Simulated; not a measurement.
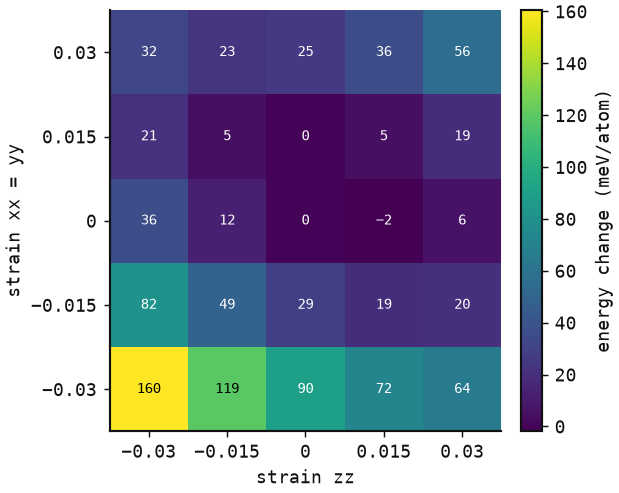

The figure shows the map of the energy change over strain zz and strain xx = yy.

How it was computed, with an electronic-structure code: biaxial strain in the xy plane and strain along z of a crystal, fractional coordinates fixed, by plane-wave density functional theory with PAW datasets, free energies less that of the undisturbed cell, pressure positive in compression. Level: PBE, no spin polarisation.

> For which of these solids was it computed?
A. Mo, Im-3m (No. 229), 15.5 Å³/atom
B. Al, Fm-3m (No. 225), 16.6 Å³/atom
C. Ag, Fm-3m (No. 225), 17.1 Å³/atom

A, Mo: energy change from −2 meV/atom to 160 meV/atom. The others give: Ag, energy change from −11 meV/atom to 102 meV/atom; Al, energy change from 0.00 meV/atom to 31.97 meV/atom.

For Ag, limits of the calculation: reference crystal is not relaxed.

For Al, limits of the calculation: reference crystal is not relaxed.

For Mo, limits of the calculation: reference crystal is not relaxed.

Timing: 75 of the runs behind this (PBE single point) took 1.1 to 11 s of wall time each (median 2.9 s), on one thread of various AMD EPYC, Arm Neoverse and Intel Xeon processors. The hosts were shared, and the program was a development build.
